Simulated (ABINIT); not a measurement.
# Run report: MoS2, effective mass calculation (part 1 of 3)

System: MoS2 (P-6m2, 3 atoms in the cell).
Method: Kohn-Sham DFT of a periodic cell, LDA, PseudoDojo NC SR LDA v0.4.1 standard, no spin polarisation (ABINIT 10.8.3).

The structure derives from a Materials Project entry.

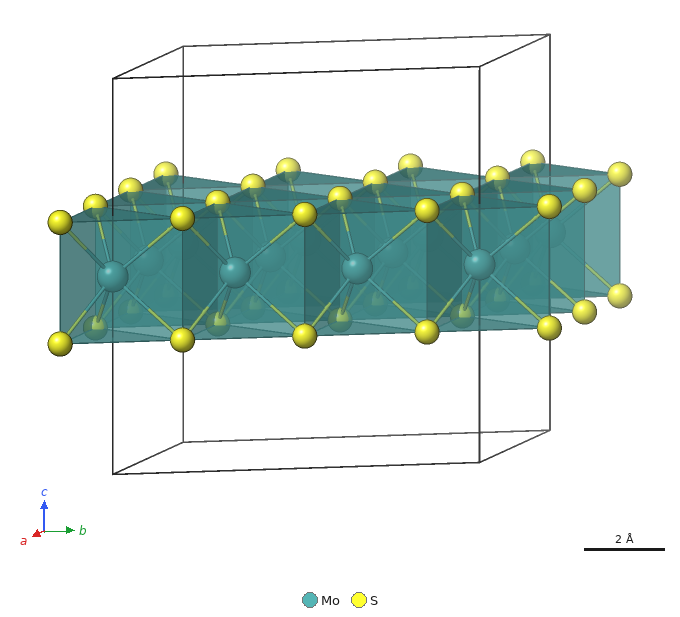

The structure (polyhedral view of the 2 × 3 repeat of the cell, with the vacuum cut short, seen slightly off an axis; polyhedra are completed across the faces of the cell).

Summary:

```csv
quantity,value
outcome,converged
space group (tolerance 0.01 Å),P-6m2 (187)
electrons treated,26
free energy,−2519.4974 eV
Fermi energy of the self-consistent step,−1.294 eV
pressure,−2.10 GPa
largest force (length of the vector),0.385 eV/Å
hardware,"1 thread of Intel Xeon @ 2.50GHz (Skylake/Cascade Lake), 189 GiB of memory available, shared host"
```

Remarks:

Points of doubt noted for this run: mesh point may not be the band extremum.

Input:
```
# Datasets
ndtset 3

# Pseudopotentials
pp_dirpath "./"
pseudos "Mo.upf, S.upf"

# Structure
acell 3.1841260822 3.1841260822 17.33459995 Angstrom
rprim
     1.0000000000     0.0000000000     0.0000000000
    -0.5000000000     0.8660254038     0.0000000000
     0.0000000000     0.0000000000     1.0000000000
ntypat 2
znucl 42 16
natom 3
typat 1 2 2
xred
            0.0            0.0            0.0
            1/3            2/3   0.9105070200
            1/3            2/3   0.0894929800

# Plane-wave basis
ecut 35.0

# Exchange and correlation
ixc 7

# Bands and occupations
occopt 1

# SCF cycle
nstep 80
diemac 6.0

# Output
iomode 3
prteig 0
prtebands 0

# Dataset 1: ground state
kptopt1 1
ngkpt1 7 7 1
nshiftk1 1
shiftk1 0.0 0.0 0.0
nband1 13
tolvrs1 1.0e-14
prtden1 1
prtwf1 0

# Datasets 2 and 3: the band edges
kptopt2 0
nkpt2 2
kpt2
  0.0 0.0 0.0
  3/8 1/4 0.0
istwfk2 2*1
nband2 18
getden2 1
kptopt3 0
nkpt3 2
kpt3
  0.0 0.0 0.0
  3/8 1/4 0.0
istwfk3 2*1
nband3 18
getden3 1

# Dataset 2: bands at fixed density
iscf2 -2
nbdbuf2 2
tolwfr2 1.0e-20
nstep2 200

# Dataset 3: effective masses
iscf3 -3
getwfk3 2
rfelfd3 2
rfdir3 1 1 1
nqpt3 1
qpt3 0.0 0.0 0.0
tolwfr3 1.0e-20
nbdbuf3 2
nstep3 200
efmas3 1
efmas_bands3 13 13 14 14
efmas_calc_dirs3 1
efmas_n_dirs3 5
efmas_dirs3
  1 0 0
  0 1 0
  0 0 1
  1 1 0
  1 1 1
efmas_ntheta3 40
prtwf3 0
prtden3 0
prtpot3 0
```

Command:
```bash
abinit run.abi > log 2>&1
```

Output:
```
.Version 10.8.3 of ABINIT
 DATASET    1 : space group P-6 m 2 (#187); Bravais hP (primitive hexag.)
================================================================================
 Values of the parameters that define the memory need for DATASET  1.
     intxc =       0    ionmov =       0      iscf =       7    lmnmax =       6
     lnmax =       6     mgfft =     180  mpssoang =       3    mqgrid =    8724
     natom =       3  nloc_mem =       1    nspden =       1   nspinor =       1
    nsppol =       1      nsym =      12    n1xccc =    2501    ntypat =       2
    occopt =       1   xclevel =       1
       mpw =       10182          nfft =      233280          nkpt =           8
================================================================================
================================================================================

 DATASET    2 : space group P-6 m 2 (#187); Bravais hP (primitive hexag.)
================================================================================
 Values of the parameters that define the memory need for DATASET  2.
     intxc =       0    ionmov =       0      iscf =      -2    lmnmax =       6
     lnmax =       6     mgfft =     180  mpssoang =       3    mqgrid =    8724
     natom =       3  nloc_mem =       1    nspden =       1   nspinor =       1
    nsppol =       1      nsym =      12    n1xccc =    2501    ntypat =       2
    occopt =       1   xclevel =       1
       mpw =       10164          nfft =      233280          nkpt =           2
================================================================================
================================================================================

 DATASET    3 : space group P-6 m 2 (#187); Bravais hP (primitive hexag.)
================================================================================
 Values of the parameters that define the memory need for DATASET  3 (RF).
     intxc =       0      iscf =      -3    lmnmax =      18     lnmax =       6
     mgfft =     180  mpssoang =       3    mqgrid =    8724     natom =       3
  nloc_mem =       1    nspden =       1   nspinor =       1    nsppol =       1
      nsym =      12    n1xccc =    2501    ntypat =       2    occopt =       1
   xclevel =       1
      nfft =      233280          nkpt =           2
================================================================================
================================================================================

--------------------------------------------------------------------------------
------------- Echo of variables that govern the present computation ------------
--------------------------------------------------------------------------------
 -outvars: echo values of preprocessed input variables --------
            acell      6.0171262457E+00  6.0171262457E+00  3.2757646408E+01 Bohr
              amu      9.59400000E+01  3.20660000E+01
           diemac      6.00000000E+00
             ecut      3.50000000E+01 Hartree
           getden1          0
           getden2          1
           getden3          1
           getwfk1          0
           getwfk2          0
           getwfk3          2
             iscf1          7
             iscf2         -2
             iscf3         -3
              ixc           7
           jdtset        1    2    3
           kptopt1          1
           kptopt2          0
           kptopt3          0
         kptrlatt        7    0    0      0    7    0      0    0    1
          kptrlen1     4.21198837E+01
          kptrlen2     3.00000000E+01
          kptrlen3     3.00000000E+01
            natom           3
            nband1         13
            nband2         18
            nband3         18
           nbdbuf1          0
           nbdbuf2          2
           nbdbuf3          2
           ndtset           3
            ngfft          36      36     180
             nkpt1          8
             nkpt2          2
             nkpt3          2
             nqpt1          0
             nqpt2          0
             nqpt3          1
            nstep1         80
            nstep2        200
            nstep3        200
             nsym          12
           ntypat           2
        optdriver1          0
        optdriver2          0
        optdriver3          1
           prtden1          1
           prtden2          1
           prtden3          0
        prtebands           0
           prteig           0
            prtwf1          0
            prtwf2          1
            prtwf3          0
           rfelfd1          0
           rfelfd2          0
           rfelfd3          2
            rprim      1.0000000000E+00  0.0000000000E+00  0.0000000000E+00
                      -5.0000000000E-01  8.6602540380E-01  0.0000000000E+00
                       0.0000000000E+00  0.0000000000E+00  1.0000000000E+00
           shiftk1     0.00000000E+00  0.00000000E+00  0.00000000E+00
           shiftk2     5.00000000E-01  5.00000000E-01  5.00000000E-01
           shiftk3     5.00000000E-01  5.00000000E-01  5.00000000E-01
          spgroup         187
           tolvrs1     1.00000000E-14
           tolvrs2     0.00000000E+00
           tolvrs3     0.00000000E+00
           tolwfr1     0.00000000E+00
           tolwfr2     1.00000000E-20
           tolwfr3     1.00000000E-20
            typat      1  2  2
           useylm1          0
           useylm2          0
           useylm3          1
           xangst      0.0000000000E+00  0.0000000000E+00  0.0000000000E+00
                       9.7749758038E-17  1.8383560507E+00  1.5783274943E+01
                       9.7749758038E-17  1.8383560507E+00  1.5513250066E+00
            xcart      0.0000000000E+00  0.0000000000E+00  0.0000000000E+00
                       1.8472027157E-16  3.4739894578E+00  2.9826067013E+01
                       1.8472027157E-16  3.4739894578E+00  2.9315793948E+00
             xred      0.0000000000E+00  0.0000000000E+00  0.0000000000E+00
                       3.3333333333E-01  6.6666666667E-01  9.1050702000E-01
                       3.3333333333E-01  6.6666666667E-01  8.9492980000E-02
            znucl       42.00000   16.00000

================================================================================

 chkinp: Checking input parameters for consistency, jdtset=   1.

 chkinp: Checking input parameters for consistency, jdtset=   2.

 chkinp: Checking input parameters for consistency, jdtset=   3.

================================================================================
== DATASET  1 ==================================================================

--- !DatasetInfo
iteration_state: {dtset: 1, }
dimensions: {natom: 3, nkpt: 8, mband: 13, nsppol: 1, nspinor: 1, nspden: 1, mpw: 10182, }
cutoff_energies: {ecut:  35.0, pawecutdg:  -1.0, }
electrons: {nelect:   2.60000000E+01, charge:   0.00000000E+00, occopt:   1.00000000E+00, tsmear:   1.00000000E-02, }
meta: {optdriver: 0, ionmov: 0, optcell: 0, iscf: 7, paral_kgb: 0, }
...

 Exchange-correlation functional for the present dataset will be:
  LDA: Perdew-Wang 92 LSD fit to Ceperley-Alder data - ixc=7
  J.P.Perdew and Y.Wang, PRB 45, 13244 (1992)

 Real(R)+Recip(G) space primitive vectors, cartesian coordinates (Bohr,Bohr^-1):
 R(1)=  6.0171262  0.0000000  0.0000000  G(1)=  0.1661923  0.0959512  0.0000000
 R(2)= -3.0085631  5.2109842  0.0000000  G(2)=  0.0000000  0.1919023  0.0000000
 R(3)=  0.0000000  0.0000000 32.7576464  G(3)=  0.0000000  0.0000000  0.0305272
 Unit cell volume ucvol=  1.0271209E+03 bohr^3
 Angles (23,13,12)=  9.00000000E+01  9.00000000E+01  1.20000000E+02 degrees

 getcut: wavevector=  0.0000  0.0000  0.0000  ngfft=  36  36 180
         ecut(hartree)=     35.000   => boxcut(ratio)=   2.06329

--- Pseudopotential description ------------------------------------------------
- pspini: atom type   1  psp file is ./Mo.upf
  42.00000  14.00000  180309                  znucl, zion, pspdat
12 -1012 2 -1 1602                            pspcod,pspxc,lmax,lloc,mmax
     nproj     2     2     2

- pspini: atom type   2  psp file is ./S.upf
  16.00000   6.00000  180309                  znucl, zion, pspdat
12 -1012 2 -1 1132                            pspcod,pspxc,lmax,lloc,mmax
     nproj     2     2     2

   8.62314590E+02                                ecore*ucvol(ha*bohr**3)
--------------------------------------------------------------------------------

================================================================================

--- !BeginCycle
iteration_state: {dtset: 1, }
solver: {iscf: 7, nstep: 80, nline: 4, wfoptalg: 0, }
tolerances: {tolvrs: 1.00E-14, }
...

     iter   Etot(hartree)      deltaE(h)  residm     vres2
 ETOT  1  -91.936709861246    -9.194E+01 5.191E-02 6.582E+03
 ETOT  2  -88.198675169079     3.738E+00 2.519E-02 8.427E+04
 ETOT  3  -92.479652606054    -4.281E+00 4.756E-02 2.072E+03
 ETOT  4  -92.573087948438    -9.344E-02 4.959E-03 5.567E+02
 ETOT  5  -92.588729450231    -1.564E-02 4.600E-04 1.669E+01
 ETOT  6  -92.587634906235     1.095E-03 7.511E-05 1.139E+02
 ETOT  7  -92.589501153304    -1.866E-03 2.319E-05 1.004E+01
 ETOT  8  -92.589812473017    -3.113E-04 1.183E-05 2.572E-01
 ETOT  9  -92.589815246009    -2.773E-06 4.685E-07 2.639E-01
 ETOT 10  -92.589822111713    -6.866E-06 1.847E-07 1.301E-02
 ETOT 11  -92.589821907690     2.040E-07 1.752E-08 7.712E-03
 ETOT 12  -92.589822195734    -2.880E-07 8.972E-09 2.097E-03
 ETOT 13  -92.589822254742    -5.901E-08 3.640E-09 4.248E-04
 ETOT 14  -92.589822266469    -1.173E-08 3.425E-10 1.648E-05
 ETOT 15  -92.589822267985    -1.516E-09 2.217E-10 1.157E-05
 ETOT 16  -92.589822268256    -2.709E-10 2.333E-11 5.499E-07
 ETOT 17  -92.589822268245     1.147E-11 1.356E-11 5.883E-09
 ETOT 18  -92.589822268258    -1.334E-11 1.955E-12 6.399E-09
 ETOT 19  -92.589822268275    -1.697E-11 1.108E-12 2.419E-10
 ETOT 20  -92.589822268296    -2.112E-11 1.752E-13 1.909E-11
 ETOT 21  -92.589822268247     4.913E-11 8.990E-14 4.021E-12
 ETOT 22  -92.589822268264    -1.670E-11 1.491E-14 7.351E-13
 ETOT 23  -92.589822268242     2.234E-11 7.431E-15 3.840E-13
 ETOT 24  -92.589822268251    -9.038E-12 1.260E-15 1.720E-14
 ETOT 25  -92.589822268281    -3.062E-11 6.336E-16 4.479E-15

 At SCF step   25       vres2   =  4.48E-15 < tolvrs=  1.00E-14 =>converged.

 Cartesian components of stress tensor (hartree/bohr^3)
  sigma(1 1)=  8.42136179E-05  sigma(3 2)=  0.00000000E+00
  sigma(2 2)=  8.42136178E-05  sigma(3 1)=  0.00000000E+00
  sigma(3 3)=  4.61169692E-05  sigma(2 1)=  0.00000000E+00

--- !ResultsGS
iteration_state: {dtset: 1, }
comment   : Summary of ground state results
lattice_vectors:
- [  6.0171262,   0.0000000,   0.0000000, ]
- [ -3.0085631,   5.2109842,   0.0000000, ]
- [  0.0000000,   0.0000000,  32.7576464, ]
lattice_lengths: [   6.01713,    6.01713,   32.75765, ]
lattice_angles: [ 90.000,  90.000, 120.000, ] # degrees, (23, 13, 12)
lattice_volume:   1.0271209E+03
convergence: {deltae: -3.062E-11, res2:  4.479E-15, residm:  6.336E-16, diffor: null, }
etotal    :  -9.25898223E+01
entropy   :   0.00000000E+00
fermie    :  -4.75429643E-02
cartesian_stress_tensor: # hartree/bohr^3
- [  8.42136179E-05,   0.00000000E+00,   0.00000000E+00, ]
- [  0.00000000E+00,   8.42136178E-05,   0.00000000E+00, ]
- [  0.00000000E+00,   0.00000000E+00,   4.61169692E-05, ]
pressure_GPa:  -2.1040E+00
xred      :
- [  0.0000E+00,   0.0000E+00,   0.0000E+00, Mo]
- [  3.3333E-01,   6.6667E-01,   9.1051E-01,  S]
- [  3.3333E-01,   6.6667E-01,   8.9493E-02,  S]
cartesian_forces: # hartree/bohr
- [ -0.00000000E+00,  -0.00000000E+00,  -2.89120579E-19, ]
- [ -0.00000000E+00,  -0.00000000E+00,   7.49544454E-03, ]
- [ -0.00000000E+00,  -0.00000000E+00,  -7.49544454E-03, ]
force_length_stats: {min:   2.89120579E-19, max:   7.49544454E-03, mean:   4.99696303E-03, }
...

 Integrated electronic density in atomic spheres:
 ------------------------------------------------
 Atom  Sphere_radius  Integrated_density
    1        2.00000         10.50024537
    2        2.00000          3.92292950
    3        2.00000          3.92292950
================================================================================

 ----iterations are completed or convergence reached----

 Mean square residual over all n,k,spin=   62.283E-19; max=  63.360E-17
 reduced coordinates (array xred) for    3 atoms
       0.000000000000      0.000000000000      0.000000000000
       0.333333333333      0.666666666667      0.910507020000
       0.333333333333      0.666666666667      0.089492980000
 rms dE/dt=  1.1575E-01; max dE/dt=  2.4553E-01; dE/dt below (all hartree)
    1       0.000000000000      0.000000000000      0.000000000000
    2       0.000000000000      0.000000000000     -0.245533121986
    3       0.000000000000      0.000000000000      0.245533121986

 cartesian coordinates (angstrom) at end:
    1      0.00000000000000     0.00000000000000     0.00000000000000
    2      0.00000000000000     1.83835605072491    15.78327494336664
    3      0.00000000000000     1.83835605072491     1.55132500663335

 cartesian forces (hartree/bohr) at end:
    1     -0.00000000000000    -0.00000000000000    -0.00000000000000
    2     -0.00000000000000    -0.00000000000000     0.00749544454232
    3     -0.00000000000000    -0.00000000000000    -0.00749544454232
 frms,max,avg= 3.5333864E-03 7.4954445E-03   0.000E+00  0.000E+00  0.000E+00 h/b

 cartesian forces (eV/Angstrom) at end:
    1     -0.00000000000000    -0.00000000000000    -0.00000000000000
    2     -0.00000000000000    -0.00000000000000     0.38543125528161
    3     -0.00000000000000    -0.00000000000000    -0.38543125528161
 frms,max,avg= 1.8169404E-01 3.8543126E-01   0.000E+00  0.000E+00  0.000E+00 e/A
 length scales=  6.017126245718  6.017126245718 32.757646407675 bohr
              =  3.184126082200  3.184126082200 17.334599950000 angstroms
 Fermi (or HOMO) energy (hartree) =  -0.04754   Average Vxc (hartree)=  -0.16721
 Eigenvalues (hartree) for nkpt=   8  k points:
 kpt#   1, nband= 13, wtk=  0.02041, kpt=  0.0000  0.0000  0.0000 (reduced coord)
  -2.28018   -1.33221   -1.32426   -1.32426   -0.56531   -0.51541   -0.25571   -0.14688
  -0.14688   -0.11236   -0.10547   -0.10547   -0.04754
 prteigrs : prtvol=0 or 1, do not print more k-points.

--- !EnergyTerms
iteration_state     : {dtset: 1, }
comment             : Components of total free energy in Hartree
kinetic             :  2.99509892901030E+01
hartree             :  2.25986024938459E+02
xc                  : -1.66007572286826E+01
Ewald energy        :  1.49127291559945E+02
psp_core            :  8.39545357802779E-01
local_psp           : -4.93556079932521E+02
non_local_psp       :  1.16631637466127E+01
total_energy        : -9.25898222682812E+01
total_energy_eV     : -2.51949741618893E+03
band_energy         : -1.67298695740836E+01
...

 Cartesian components of stress tensor (hartree/bohr^3)
  sigma(1 1)=  8.42136179E-05  sigma(3 2)=  0.00000000E+00
  sigma(2 2)=  8.42136178E-05  sigma(3 1)=  0.00000000E+00
  sigma(3 3)=  4.61169692E-05  sigma(2 1)=  0.00000000E+00

-Cartesian components of stress tensor (GPa)         [Pressure= -2.1040E+00 GPa]
- sigma(1 1)=  2.47765018E+00  sigma(3 2)=  0.00000000E+00
- sigma(2 2)=  2.47765018E+00  sigma(3 1)=  0.00000000E+00
- sigma(3 3)=  1.35680808E+00  sigma(2 1)=  0.00000000E+00
```
